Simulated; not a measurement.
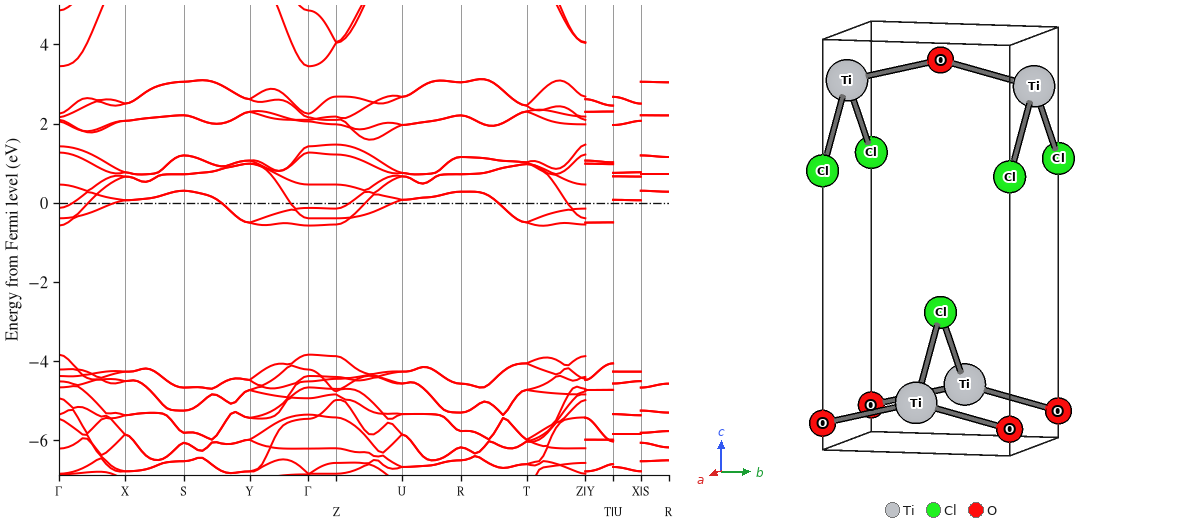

Band structure, beside the structure. Energies are counted from the Fermi level.

Structure: TiOCl, space group Pmmn (No. 59), 6 atoms in the cell; a = 3.38 Å, b = 3.79 Å, c = 8.03 Å, α = 90.00°, β = 90.00°, γ = 90.00°.

Method: PBEsol, built-in PAW, no spin polarisation, no spin-orbit coupling, 8×7×4 k mesh, 420 eV cutoff, Fermi-Dirac smearing of 0.05 eV.

Q: Metal, semiconductor or insulator?

A: A metal: 3 bands cross the Fermi level along this path.

Q: Which levels at Γ lie nearest to the Fermi level?

A: At Γ the nearest levels lie 0.13 eV below and 0.46 eV above the Fermi level.

The cell's inner coordinates are idealised or old. Semilocal functionals often make such compounds metallic where correlation or magnetic order opens a gap, which also shifts bond lengths. The PAW data sets were made with another functional. In reduced coordinates of the cell that was run, X is (0.5, 0, 0), S is (0.5, 0.5, 0), Y is (0, 0.5, 0), Z is (0, 0, 0.5), U is (0.5, 0, 0.5), R is (0.5, 0.5, 0.5) and T is (0, 0.5, 0.5).

Cost: the PBEsol band structure behind this (6 atoms in its input) took 27 s of wall time on 2 threads of Intel Xeon at 2.5 GHz (Skylake/Cascade Lake), with a peak memory of 0.6 GiB. The host was shared, so the time is rough. The program was a development build.
